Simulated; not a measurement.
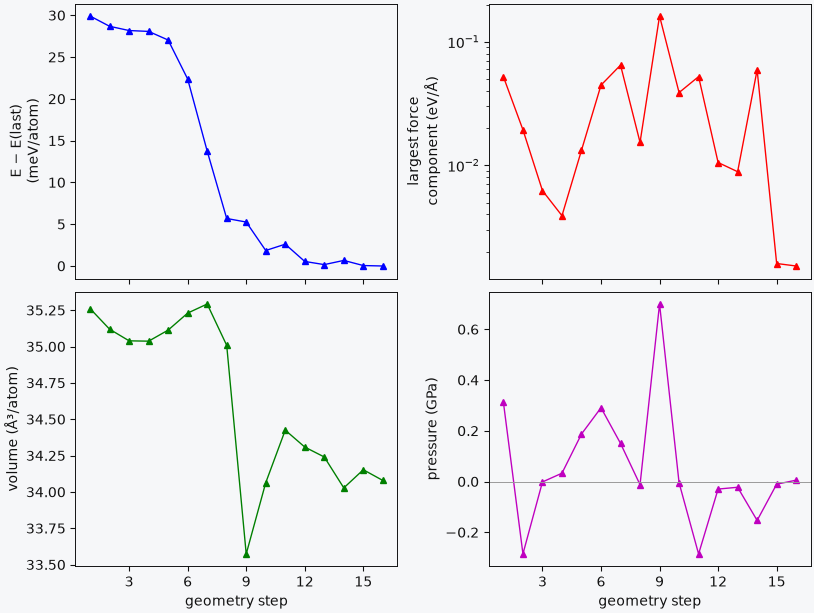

History of a geometry optimisation. Te (P2_12_12, 4 atoms in the cell); DFT r2SCAN, scalar-relativistic, plane waves, PAW; cutoff 500 eV, 8×6×16 k-mesh, Gaussian smearing of 0.1 eV. Atoms and cell relax. A closing SCF on a freshly chosen basis isn't drawn.

The optimisation met its thresholds at geometry 16, counting the start as the first. The energy fell by about 30 meV/atom from the first step to the last. Steps 11 and 14 went uphill and were rejected by the line search. The largest force component goes from about 0.052 eV/Å at the start to 1.5 × 10⁻³ eV/Å at the end, with a peak of 0.16 eV/Å at step 9. The volume shrinks from 35.3 to 34.1 Å³ per atom (−3 %), overshooting to 33.6 at step 9, as the pressure goes from 0.31 GPa to about 0 GPa.

Cost: the r2SCAN cell relaxation behind this (4 atoms in its input) needed 45 min of wall time on one thread (processor not recorded). The program was a development build.
